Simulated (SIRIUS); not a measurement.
# GeS (Pnma) in SIRIUS: reference runs

How does GeS come out in PBEsol? The cell is run as given.

All numbers are computed with SIRIUS 7.12.0; they aren't measurements. Logs are shortened: lines on timing, memory, paths and dates and some standing lists are left out, and cuts for length are marked. The log counts tension as positive stress, the text compression.

## (1) The structure

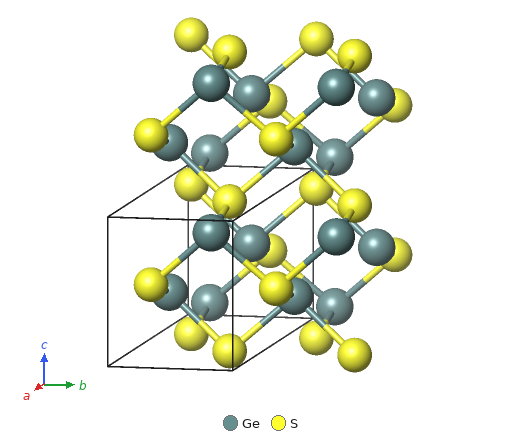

The structure, seen slightly off an axis (germanium teal, sulfur yellow).

## (2) Single point, PBEsol

sirius.json reads:

```json
{
  "control": {
    "processing_unit": "cpu",
    "std_evp_solver_name": "lapack",
    "gen_evp_solver_name": "lapack",
    "verbosity": 2,
    "print_forces": true,
    "ortho_rf": true,
    "use_second_variation": true,
    "rmt_max": 3.0,
    "num_bands_to_print": 24,
    "save_wf": true
  },
  "parameters": {
    "electronic_structure_method": "full_potential_lapwlo",
    "xc_functionals": ["XC_GGA_X_PBE_SOL", "XC_GGA_C_PBE_SOL"],
    "core_relativity": "dirac",
    "valence_relativity": "iora",
    "num_fv_states": 85,
    "smearing": "fermi_dirac",
    "smearing_width": 0.0018374661,
    "pw_cutoff": 20,
    "gk_cutoff": 3.72,
    "lmax_apw": 10,
    "lmax_rho": 8,
    "lmax_pot": 8,
    "num_mag_dims": 0,
    "auto_rmt": 0,
    "ngridk": [3, 7, 6],
    "shiftk": [0, 0, 0],
    "num_dft_iter": 80,
    "energy_tol": 1e-07,
    "density_tol": 1e-05,
    "use_symmetry": true
  },
  "settings": {"tol_ne": 1e-10},
  "iterative_solver": {"type": "exact"},
  "mixer": {"type": "anderson", "beta": 0.5, "max_history": 8},
  "unit_cell": {
    "lattice_vectors": [[19.8062195122, 0.0, 0.0], [0.0, 6.8899414504, 0.0], [0.0, 0.0, 8.1239326098]],
    "atom_types": ["Ge", "S"],
    "atom_files": {"Ge": "Ge.json", "S": "S.json"},
    "atoms": {
      "Ge": [[0.8779, 0.75, 0.8723], [0.6221, 0.25, 0.3723], [0.3779, 0.75, 0.6277], [0.1221, 0.25, 0.1277]],
      "S": [[0.1505, 0.75, 0.4977], [0.3495, 0.25, 0.9977], [0.6505, 0.75, 0.0023], [0.8495, 0.25, 0.5023]]
    }
  }
}
```

Ge.json reads:

```json
{
  "name": "germanium",
  "symbol": "Ge",
  "number": 32,
  "mass": 72.64,
  "rmin": 1e-06,
  "rmt": 2.26,
  "nrmt": 800,
  "rinf": 16.93,
  "core": "1s2s2p",
  "valence": [
    {"basis": [{"enu": -0.01, "dme": 0, "n": 0, "auto": 0}, {"enu": -0.01, "dme": 1, "n": 0, "auto": 0}]},
    {"l": 0, "n": 1, "basis": [{"enu": -0.0047, "dme": 0, "n": 0, "auto": 0}]},
    {"l": 1, "n": 2, "basis": [{"enu": 0.09, "dme": 0, "n": 0, "auto": 0}]},
    {"l": 2, "n": 3, "basis": [{"enu": 0.09, "dme": 0, "n": 0, "auto": 0}]},
    {"l": 3, "n": 4, "basis": [{"enu": 0.09, "dme": 0, "n": 0, "auto": 0}]}
  ],
  "lo": [
    {
      "l": 0,
      "basis": [{"enu": -0.0047, "dme": 0, "n": 0, "auto": 0}, {"enu": -0.0047, "dme": 1, "n": 0, "auto": 0}]
    },
    {
      "l": 0,
      "basis": [{"enu": -0.0047, "dme": 1, "n": 0, "auto": 0}, {"enu": -0.0047, "dme": 2, "n": 0, "auto": 0}]
    },
    {
      "l": 0,
      "basis": [{"enu": -5.9105, "dme": 0, "n": 3, "auto": 1}, {"enu": -5.9105, "dme": 1, "n": 3, "auto": 1}]
    },
    {
      "l": 0,
      "basis": [{"enu": -0.0047, "dme": 0, "n": 0, "auto": 0}, {"enu": 2.3447, "dme": 0, "n": 0, "auto": 0}]
    },
    {"l": 1, "basis": [{"enu": 0.09, "dme": 0, "n": 0, "auto": 0}, {"enu": 0.09, "dme": 1, "n": 0, "auto": 0}]},
    {
      "l": 1,
      "basis": [{"enu": -3.9966, "dme": 0, "n": 3, "auto": 1}, {"enu": -3.9966, "dme": 1, "n": 3, "auto": 1}]
    },
    {
      "l": 1,
      "basis": [{"enu": -3.9966, "dme": 1, "n": 3, "auto": 1}, {"enu": 0.09, "dme": 0, "n": 0, "auto": 0}]
    },
    {"l": 1, "basis": [{"enu": 0.09, "dme": 0, "n": 0, "auto": 0}, {"enu": 3.6925, "dme": 0, "n": 0, "auto": 0}]},
    {"l": 2, "basis": [{"enu": 0.09, "dme": 0, "n": 0, "auto": 0}, {"enu": 0.09, "dme": 1, "n": 0, "auto": 0}]},
    {
      "l": 2,
      "basis": [{"enu": -0.8492, "dme": 0, "n": 3, "auto": 1}, {"enu": -0.8492, "dme": 1, "n": 3, "auto": 1}]
    },
    {
      "l": 2,
      "basis": [{"enu": -0.8492, "dme": 1, "n": 3, "auto": 1}, {"enu": 0.09, "dme": 0, "n": 0, "auto": 0}]
    },
    {"l": 2, "basis": [{"enu": 0.09, "dme": 0, "n": 0, "auto": 0}, {"enu": 4.1624, "dme": 0, "n": 0, "auto": 0}]},
    {"l": 3, "basis": [{"enu": 0.09, "dme": 0, "n": 0, "auto": 0}, {"enu": 0.09, "dme": 1, "n": 0, "auto": 0}]},
    {"l": 3, "basis": [{"enu": 0.09, "dme": 0, "n": 0, "auto": 0}, {"enu": 3.4967, "dme": 0, "n": 0, "auto": 0}]}
  ],
  "free_atom": [... radial grid and density of the free atom, the start of the SCF ...]
}
```

S.json reads:

```json
{
  "name": "sulphur",
  "symbol": "S",
  "number": 16,
  "mass": 32.065,
  "rmin": 1e-06,
  "rmt": 2.17,
  "nrmt": 800,
  "rinf": 13.52,
  "core": "1s",
  "valence": [
    {"basis": [{"enu": -0.01, "dme": 0, "n": 0, "auto": 0}, {"enu": -0.01, "dme": 1, "n": 0, "auto": 0}]},
    {"l": 0, "n": 1, "basis": [{"enu": -0.0466, "dme": 0, "n": 0, "auto": 0}]},
    {"l": 1, "n": 2, "basis": [{"enu": 0.09, "dme": 0, "n": 0, "auto": 0}]},
    {"l": 2, "n": 3, "basis": [{"enu": 0.09, "dme": 0, "n": 0, "auto": 0}]},
    {"l": 3, "n": 4, "basis": [{"enu": 0.09, "dme": 0, "n": 0, "auto": 0}]}
  ],
  "lo": [
    {
      "l": 0,
      "basis": [{"enu": -0.0466, "dme": 0, "n": 0, "auto": 0}, {"enu": -0.0466, "dme": 1, "n": 0, "auto": 0}]
    },
    {
      "l": 0,
      "basis": [{"enu": -0.0466, "dme": 1, "n": 0, "auto": 0}, {"enu": -0.0466, "dme": 2, "n": 0, "auto": 0}]
    },
    {
      "l": 0,
      "basis": [{"enu": -7.3863, "dme": 0, "n": 2, "auto": 1}, {"enu": -7.3863, "dme": 1, "n": 2, "auto": 1}]
    },
    {
      "l": 0,
      "basis": [{"enu": -0.0466, "dme": 0, "n": 0, "auto": 0}, {"enu": 2.5018, "dme": 0, "n": 0, "auto": 0}]
    },
    {"l": 1, "basis": [{"enu": 0.09, "dme": 0, "n": 0, "auto": 0}, {"enu": 0.09, "dme": 1, "n": 0, "auto": 0}]},
    {
      "l": 1,
      "basis": [{"enu": -5.3982, "dme": 0, "n": 2, "auto": 1}, {"enu": -5.3982, "dme": 1, "n": 2, "auto": 1}]
    },
    {
      "l": 1,
      "basis": [{"enu": -5.3982, "dme": 1, "n": 2, "auto": 1}, {"enu": 0.09, "dme": 0, "n": 0, "auto": 0}]
    },
    {"l": 1, "basis": [{"enu": 0.09, "dme": 0, "n": 0, "auto": 0}, {"enu": 3.9975, "dme": 0, "n": 0, "auto": 0}]},
    {"l": 2, "basis": [{"enu": 0.09, "dme": 0, "n": 0, "auto": 0}, {"enu": 0.09, "dme": 1, "n": 0, "auto": 0}]},
    {"l": 2, "basis": [{"enu": 0.09, "dme": 1, "n": 0, "auto": 0}, {"enu": 0.09, "dme": 2, "n": 0, "auto": 0}]},
    {"l": 2, "basis": [{"enu": 0.09, "dme": 0, "n": 0, "auto": 0}, {"enu": 3.4029, "dme": 0, "n": 0, "auto": 0}]},
    {"l": 3, "basis": [{"enu": 0.09, "dme": 0, "n": 0, "auto": 0}, {"enu": 0.09, "dme": 1, "n": 0, "auto": 0}]}
  ],
  "free_atom": [... radial grid and density of the free atom, the start of the SCF ...]
}
```

sirius_start.json reads:

```json
{
  "control": {
    "processing_unit": "cpu",
    "std_evp_solver_name": "lapack",
    "gen_evp_solver_name": "lapack",
    "verbosity": 1,
    "print_forces": false,
    "ortho_rf": true,
    "use_second_variation": true,
    "rmt_max": 3.0,
    "num_bands_to_print": 24,
    "save_wf": false
  },
  "parameters": {
    "electronic_structure_method": "full_potential_lapwlo",
    "xc_functionals": ["XC_LDA_X", "XC_LDA_C_PW"],
    "core_relativity": "dirac",
    "valence_relativity": "iora",
    "num_fv_states": 85,
    "smearing": "fermi_dirac",
    "smearing_width": 0.0055123983,
    "pw_cutoff": 20,
    "gk_cutoff": 2.97,
    "lmax_apw": 10,
    "lmax_rho": 8,
    "lmax_pot": 8,
    "num_mag_dims": 0,
    "auto_rmt": 0,
    "ngridk": [1, 3, 2],
    "shiftk": [0, 0, 0],
    "num_dft_iter": 30,
    "energy_tol": 0.01,
    "density_tol": 0.05,
    "use_symmetry": true
  },
  "settings": {"tol_ne": 1e-10},
  "iterative_solver": {"type": "exact"},
  "mixer": {"type": "anderson", "beta": 0.5, "max_history": 8},
  "unit_cell": {
    "lattice_vectors": [[19.8062195122, 0.0, 0.0], [0.0, 6.8899414504, 0.0], [0.0, 0.0, 8.1239326098]],
    "atom_types": ["Ge", "S"],
    "atom_files": {"Ge": "Ge.json", "S": "S.json"},
    "atoms": {
      "Ge": [[0.8779, 0.75, 0.8723], [0.6221, 0.25, 0.3723], [0.3779, 0.75, 0.6277], [0.1221, 0.25, 0.1277]],
      "S": [[0.1505, 0.75, 0.4977], [0.3495, 0.25, 0.9977], [0.6505, 0.75, 0.0023], [0.8495, 0.25, 0.5023]]
    }
  }
}
```

Potentials or basis: all-electron FP-LAPW, apw+lo standard.

Command:

```
$ OMP_NUM_THREADS=1 sirius.scf --input=sirius_start.json --output=start.json
$ OMP_NUM_THREADS=1 sirius.scf --input=sirius.json --output=output.json --task=1
```

What it wrote:

```text
[info] SIRIUS version : 7.12.0
[info] number of MPI ranks           : 1
[info] MPI grid                      : 1 1
[info] maximum number of OMP threads : 1
[fft] FFT context for density and potential
[fft] =====================================
[fft]   plane wave cutoff                     : 20
[fft]   grid size                             : 135 48 54   total : 349920
[fft]   grid limits                           : -67 67   -23 24   -26 27
[fft]   number of G-vectors within the cutoff : 149603
[fft]   number of G-shells                    : 20129
[fft] FFT context for coarse grid
[fft] =====================================
[fft]   plane wave cutoff                     : 7.44
[fft]   grid size                             : 50 20 24   total : 24000
[fft]   grid limits                           : -24 25   -9 10   -11 12
[fft]   number of G-vectors within the cutoff : 7729
[fft]   number of G-shells                    : 1172
[unit cell] lattice vectors
[unit cell]   a1 :      19.8062195122      0.0000000000      0.0000000000
[unit cell]   a2 :       0.0000000000      6.8899414504      0.0000000000
[unit cell]   a3 :       0.0000000000      0.0000000000      8.1239326098
[unit cell] reciprocal lattice vectors
[unit cell]   b1 :       0.3172329431      0.0000000000      0.0000000000
[unit cell]   b2 :       0.0000000000      0.9119359507      0.0000000000
[unit cell]   b3 :       0.0000000000      0.0000000000      0.7734167193
[unit cell] unit cell volume :      1108.62184393 [a.u.^3]
[unit cell] 1/sqrt(omega)    :         0.03003366
[unit cell] MT volume        :       364.61724786 (32.89%)
[unit cell] IT volume        :       744.00459607 (67.11%)
[unit cell] number of atom types : 2
[unit cell] type id : 0 symbol : Ge mt_radius :   2.260000 num_atoms : 4
[unit cell] type id : 1 symbol :  S mt_radius :   2.170000 num_atoms : 4
[unit cell] total number of atoms : 8
[unit cell] number of symmetry classes : 2
[unit cell] atom id  type id  class id             position                      vector_field
[unit cell] ------------------------------------------------------------------------------------------
[unit cell]      0        0        0      0.87790   0.75000   0.87230      0.00000   0.00000   0.00000
[... 439 lines left out ...]
[find] converged after 9 SCF iterations!
[find] Charges and magnetic moments
[find] --------------------------------------------------------------------------------
[find] atom      charge    core leakage
[find] --------------------------------------------------------------------------------
[find]    0   30.043902    0.000000e+00
[find]    1   30.043902    0.000000e+00
[find]    2   30.043902    0.000000e+00
[find]    3   30.043902    0.000000e+00
[find]    4   14.409103    0.000000e+00
[find]    5   14.409103    0.000000e+00
[find]    6   14.409103    0.000000e+00
[find]    7   14.409103    0.000000e+00
[find] total core leakage    : 0.00000000e+00
[find] interstitial charge   : 14.187977
[find] total charge          : 191.999998
[find] Energy
[find] --------------------------------------------------------------------------------
[find] valence_eval_sum               :    -356.65464235
[find] core_eval_sum                  :   -5366.91816719
[find] kinetic energy                 :   10162.60895328
[find] enuc                           :  -12061.81659050
[find] <rho|V^{XC}>                   :    -540.59394754
[find] <rho|E^{XC}>                   :    -412.58932841
[find] <mag|B^{XC}>                   :       0.00000000
[find] <rho|V^{H}>                    :  -15345.58781530
[find] smearing (-TS)                 :      -0.00000004
[find] SCF correction                 :       0.00003134
[find] Total energy                   :   -9984.59084193 (Ha),  -19969.18168387 (Ry)
[find] Free energy (E-TS)             :   -9984.59084198 (Ha),  -19969.18168395 (Ry)
[find] band gap (eV)                  :       1.05418174
[find] Efermi                         :       0.19890916
[ground_state]
[ground_state] ==== total Forces in Ha/bohr =====
[ground_state] atom:    0, force:       0.0008197      0.0000000      0.0013863
[ground_state] atom:    1, force:      -0.0008197      0.0000000      0.0013863
[ground_state] atom:    2, force:       0.0008197     -0.0000000     -0.0013863
[ground_state] atom:    3, force:      -0.0008197     -0.0000000     -0.0013863
[ground_state] atom:    4, force:      -0.0003196      0.0000000      0.0013814
[ground_state] atom:    5, force:       0.0003196     -0.0000000      0.0013814
[ground_state] atom:    6, force:      -0.0003196      0.0000000     -0.0013814
[ground_state] atom:    7, force:       0.0003196     -0.0000000     -0.0013814
[ground_state] ==== contribution from density =====
[ground_state] atom:    0, force:      -0.4779063     -0.0000000     -0.4521502
[ground_state] atom:    1, force:       0.4779063      0.0000000     -0.4521502
[ground_state] atom:    2, force:      -0.4779063     -0.0000000      0.4521502
[ground_state] atom:    3, force:       0.4779063      0.0000000      0.4521502
[ground_state] atom:    4, force:       0.0453801     -0.0000000     -0.0418185
[ground_state] atom:    5, force:      -0.0453801     -0.0000000     -0.0418185
[ground_state] atom:    6, force:       0.0453801      0.0000000      0.0418185
[ground_state] atom:    7, force:      -0.0453801      0.0000000      0.0418185
[ground_state] ==== contribution from Hartree potential =====
[ground_state] atom:    0, force:       0.5554498      0.0000000      0.5220086
[ground_state] atom:    1, force:      -0.5554498     -0.0000000      0.5220086
[ground_state] atom:    2, force:       0.5554498      0.0000000     -0.5220086
[ground_state] atom:    3, force:      -0.5554498     -0.0000000     -0.5220086
[ground_state] atom:    4, force:      -0.1196337      0.0000000      0.1451948
[ground_state] atom:    5, force:       0.1196337      0.0000000      0.1451948
[ground_state] atom:    6, force:      -0.1196337      0.0000000     -0.1451948
[ground_state] atom:    7, force:       0.1196337      0.0000000     -0.1451948
[ground_state] ==== contribution from IBS =====
[ground_state] atom:    0, force:      -0.0767238      0.0000000     -0.0684720
[ground_state] atom:    1, force:       0.0767238      0.0000000     -0.0684720
[ground_state] atom:    2, force:      -0.0767238     -0.0000000      0.0684720
[ground_state] atom:    3, force:       0.0767238     -0.0000000      0.0684720
[ground_state] atom:    4, force:       0.0739341      0.0000000     -0.1019948
[ground_state] atom:    5, force:      -0.0739341     -0.0000000     -0.1019948
[ground_state] atom:    6, force:       0.0739341      0.0000000      0.1019948
[ground_state] atom:    7, force:      -0.0739341     -0.0000000      0.1019948
```

Run time: 23 min. Hardware: 1 thread of Arm Neoverse V2, shared host; peak memory 1.6 GiB.

Results:

```yaml
Free_energy: -271694.5579 eV
Largest_force: 0.083 eV/Å
Band_gap_on_the_k_mesh: 1.05 eV, direct
All_electrons_inside_the_program's_atomic_spheres: Ge 30.04; S 14.41 (radii Ge 2.26, S 2.17 bohr)
```

Forces on the atoms (eV/Å):
```
Ge   0.042  0.000  0.071
Ge  -0.042  0.000  0.071
Ge   0.042  0.000 -0.071
Ge  -0.042  0.000 -0.071
S   -0.016  0.000  0.071
S    0.016  0.000  0.071
S   -0.016  0.000 -0.071
S    0.016  0.000 -0.071
```

Levels at points of the mesh, in eV from the valence-band top:
```csv
k point,band 70,band 71,band 72,band 73,band 74,band 75
"(0.00, 0.00, 0.00)",-0.86,-0.85,0.00,1.05,2.48,2.68
"(0.00, 0.00, 0.50)",-0.98,-0.20,-0.20,1.66,1.66,2.55
```

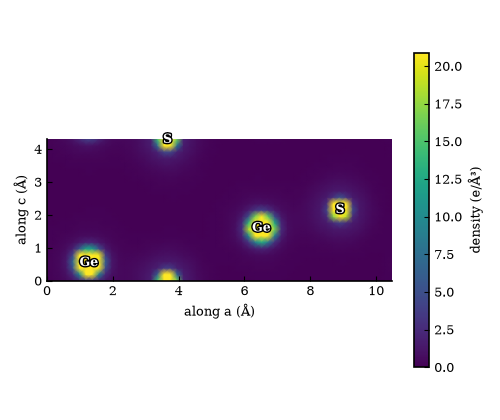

Electron density as the program wrote it (all-electron density) in the ac plane at y = 0.250 (fractional), which holds Ge and S.

Caveat: an odd mesh through Γ misses points on the zone boundary, where band edges often lie.
